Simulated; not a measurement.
Consider YbMg₂Bi₂.

```
Yb Mg Bi
1.0
     2.36600   -4.09803    7.47690
     2.36600   -4.09803   -7.47690
     4.73199    8.19605    0.00000
Yb Mg Bi
4 8 8
Cartesian
  2.3660 4.0980 0.0000
  4.7320 0.0000 0.0000
  0.0000 0.0000 0.0000
  2.3660 -4.0980 0.0000
  4.7320 -2.7320 4.7261
  4.7320 -2.7320 -2.7508
  7.0980 1.3660 4.7261
  7.0980 1.3660 -2.7508
  2.3660 -1.3660 2.7508
  2.3660 -1.3660 -4.7261
  4.7320 2.7320 2.7508
  4.7320 2.7320 -4.7261
  4.7320 -2.7320 1.7446
  2.3660 1.3660 1.7446
  7.0980 1.3660 1.7446
  4.7320 5.4640 1.7446
  4.7320 -5.4640 -1.7446
  2.3660 -1.3660 -1.7446
  7.0980 -1.3660 -1.7446
  4.7320 2.7320 -1.7446
```

Space group P-3m1; computed without spin polarisation; no Hubbard U on the f states and no spin–orbit coupling.

Theory: DFT PBEsol, scalar-relativistic, plane waves, PAW.

### What will maps of the valence pseudo-density and electron localisation function show?

Mg–Bi (2.98 Å): ρ at the midpoint is about 0.23 e/Å³, with its minimum of 0.15 e/Å³ about 1.1 Å from Mg; the ELF peaks at about 0.65 in the valence shell of Bi, 1.6 Å from its nucleus, and is about 0.60 at the midpoint.

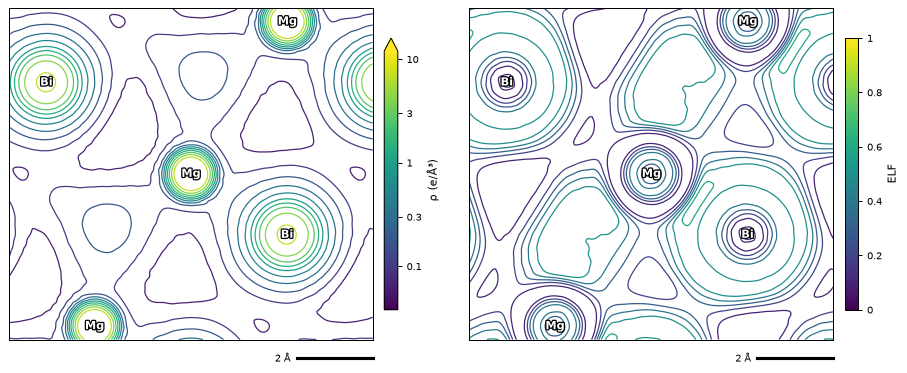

Computed valence pseudo-density and electron localisation function on the (001) plane of the calculation cell, in this order. 

In a PAW calculation such maps are meaningful between the atoms, not at the nuclei.

The PBEsol single point behind this (20 atoms in its input) took 5.7 s on 8 threads of AMD EPYC 9R45 (Zen 5), with a peak memory of 3.8 GiB. Launch command: `dft run input.yaml --threads 8 --pin off --max-ram 14336MiB --backend cpu --events-out ev --progress --plain --runs-dir out`. The host was shared with other jobs. The program was a development build.
